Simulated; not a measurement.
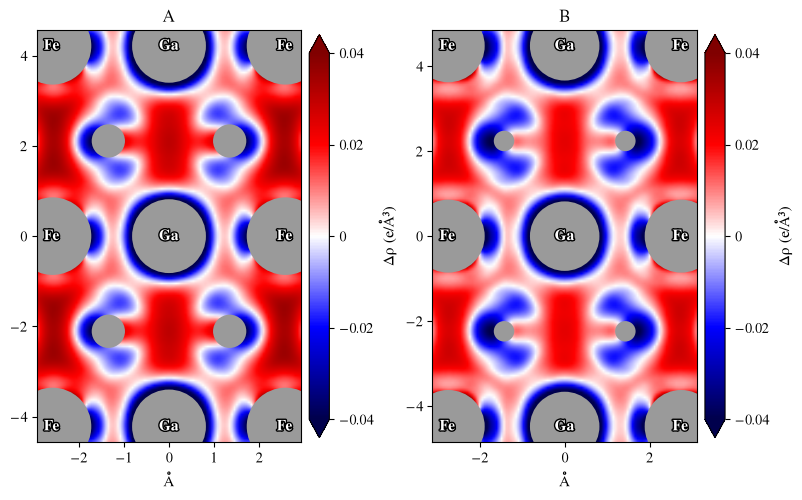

GaFe$_{3}$: deformation density on the (010) plane of the conventional cell at two volumes, with the same fractional coordinates and one colour scale. Grey discs cover the cores.

Space group P6_3/mmc; spin-polarised. The cell comes from a database of computed structures, not from a measurement.

These are results of DFT PBE, scalar-relativistic, plane waves, PAW, not measurements.

Question: Which panel is the larger cell, by how much, and what changes?

Answer: B is the larger cell: B has 120 % of the volume of A.
From A to B, Fe–Ga goes from 2.58 to 2.74 Å, and Δρ at its midpoint stays at about zero.
The pressure is 0 GPa in A and −20 GPa in B.
The rearranged charge is 0.14 e an atom in A and 0.14 e in B.
The net moment is 13.28 μB a cell in A and 14.69 μB in B.
The scaled cell isn't relaxed: forces reach 0.4 eV/Å.

Cost: of two timed runs behind this (inputs of 8 atoms), the shorter took 1.9 min of wall time and the longer 2 min, on 2 threads of Arm Neoverse V1. The hosts were shared with other jobs. The program was a development build.
